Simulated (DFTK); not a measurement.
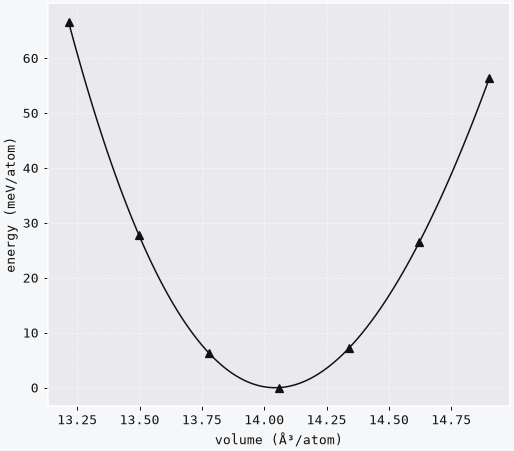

Plotted: energy against volume.

How it was computed, with DFTK 0.8.2: plane-wave DFT, no spin polarisation; energies at scaled volumes of the given cell, shape and fractions fixed, counted from the fit's minimum, third-order Birch-Murnaghan fit. Level: r2SCAN.

> For which of these solids was it computed?
A. Pd, Fm-3m (No. 225)
B. Ir, Fm-3m (No. 225)
C. HfC, Fm-3m (No. 225)

B, Ir: energy from 0.02 meV/atom to 66.56 meV/atom, V0 14.04 Å³/atom, B0 387 GPa. The others give: Pd, energy from 0.35 meV/atom to 48.02 meV/atom, V0 14.84 Å³/atom, B0 202 GPa; HfC, energy from 0.20 meV/atom to 36.81 meV/atom, V0 12.5 Å³/atom, B0 241 GPa.

For Ir, limits of the calculation: coarse k mesh.

For Pd, limits of the calculation: coarse k mesh.

Run times: 3 timed runs behind this (r2SCAN equation of state) took 12 to 27 min of wall time each, on one thread of various AMD EPYC and Intel Xeon processors. Launch command: `julia --threads=1 run.jl`. The hosts were shared with other jobs.
